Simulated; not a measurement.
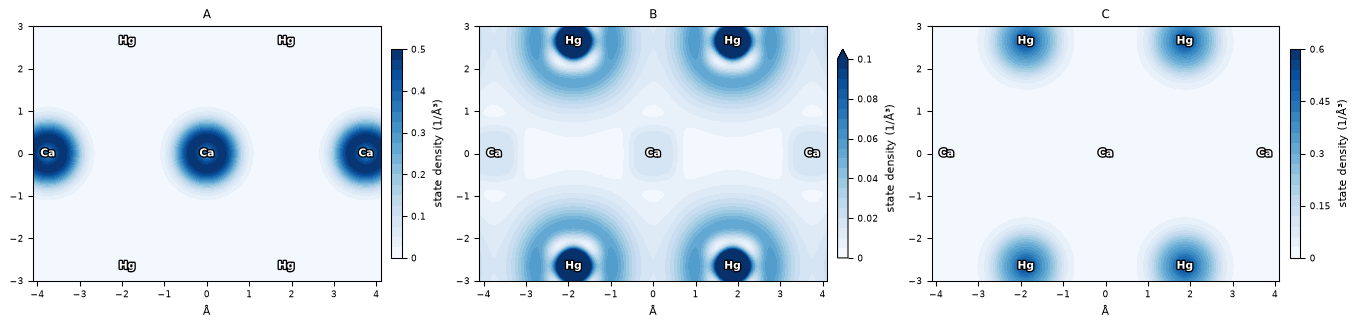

CaHg: densities of the states in three energy windows, on the (101̄) plane of the conventional cell.

Space group Pm-3m. Spin-orbit coupling, left out here, splits and shifts the levels of such heavy elements, by tenths of an eV up to several eV. The cell comes from a database of computed structures, not from a measurement.

Theory: DFT PBE, scalar-relativistic, plane waves, PAW.

In a PAW calculation such maps are meaningful between the atoms, not at the nuclei.

Q: The windows, about the Fermi level, are −22.39 to −22.18 eV, −7.4 to −4.9 eV and −4.9 to −2.5 eV. Which panel shows which?

A: Panel A: −22.39 to −22.18 eV, a separate group of bands (semicore or deep states), mainly Ca 3p (over 95 %).
Panel B: −4.9 to −2.5 eV, the middle third of the occupied valence band, mainly Hg 6s (85 %) and Ca 4s (10 %).
Panel C: −7.4 to −4.9 eV, the lower third of the occupied valence band, mainly Hg 5d (90 %).
The characters are Löwdin shares on a minimal set of atomic orbitals.

Time and hardware: of two timed runs behind this (inputs of 2 atoms), the shorter took 6.5 s of wall time and the longer 15 s, on one thread of Arm Neoverse N1. The hosts were shared, so the times are rough. The program was a development build.
